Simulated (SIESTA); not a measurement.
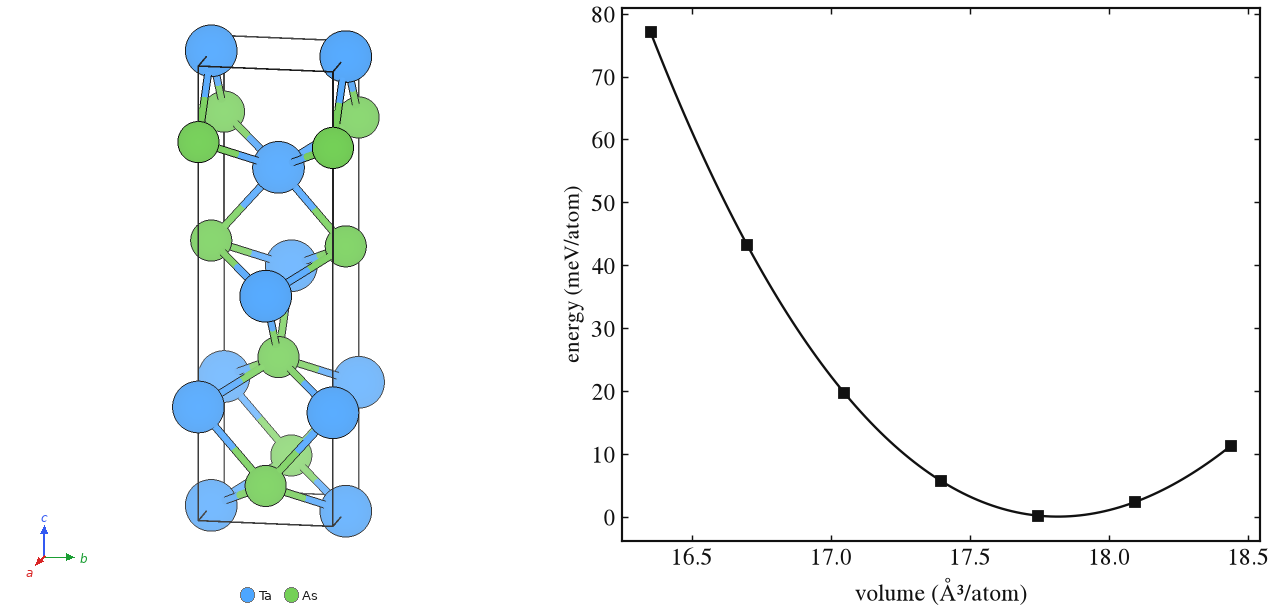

Caption: Energy against volume for TaAs, space group I4_1md (No. 109). The conventional cell is drawn beside the plot.

A third-order Birch–Murnaghan fit gives V0 = 17.82 Å³/atom, B0 = 176 GPa and B′ = 4.3. The energy is 77.08 meV/atom at volume 16.35 Å³/atom and 11.33 meV/atom at 18.44 Å³/atom; the lowest computed point is at volume 17.74 Å³/atom (0.16 meV/atom), in a single well.

Method: DFT in numerical atomic orbitals with pseudopotentials, no spin polarisation; energies at scaled volumes of the given cell, shape and fractions fixed, counted from the fit's minimum, third-order Birch-Murnaghan fit (SIESTA 5.4.2). Level: PBE.

```
         setting                                                                     value
          k mesh                                                                  11×11×11
     occupations                                                               Fermi–Dirac
  smearing width                                                                   0.05 eV
      potentials  PseudoDojo 0.4 standard, converted to PSML, two zetas on semicore shells
program settings                                             basis DZP, mesh cutoff 800 Ry
```

Cell as given: a = 6.353 Å, b = 6.353 Å, c = 6.353 Å, α = 148.55°, β = 148.55°, γ = 45.07°; 4 atoms.

Limits of the calculation: mulliken charges mean little with such far-reaching orbitals; short basis over semicore shells; the atomic fractions, and in a volume scan the shape, are frozen while scaling, which makes layered, chain and framework solids too stiff.

Wall times with 4 atoms in the input: PBE single point (7 runs), 4 to 9.2 min each; PBE equation of state, 30 min. They ran on one thread of AMD EPYC 7R43 (Zen 3) or Arm Neoverse V2. The times give a sense of scale, and aren't a controlled comparison. The hosts were shared with other jobs.
